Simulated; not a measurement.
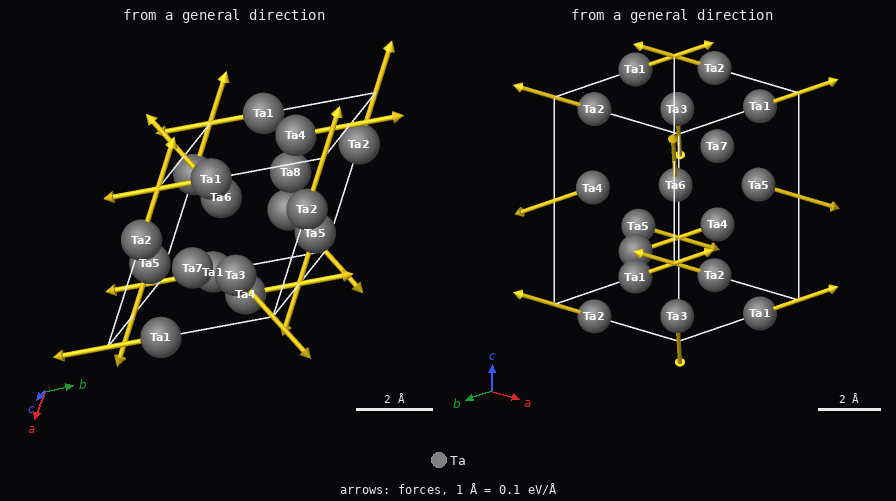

Structure drawing (spheres-only), viewed from two general directions. Atoms at the boundary of the simulation cell (the box) are drawn once for each face, edge or corner they touch. The arrows are the computed forces on the atoms.

System: Ta. Calculation details: DFT PBEsol, scalar-relativistic, plane waves, PAW; a kinetic-energy cutoff of 420 eV, a 12×12×6 k-point mesh, Gaussian smearing of 0.15 eV, no spin polarisation.

> Could this be the end point of a relaxation?

No. The atoms still feel forces of up to about 0.25 eV/Å, far above a usual threshold of 0.01 to 0.03 eV/Å.

Provenance: a structure listed in the Materials Project. The cell was then strained or its atoms displaced on purpose. It went into a calculation with the program.

The PBEsol single point behind this (8 atoms in its input) took 14 s on 2 threads of Intel Xeon 6975P-C (Granite Rapids), with a peak memory of 0.78 GiB. The host was shared, and the program was a development build.
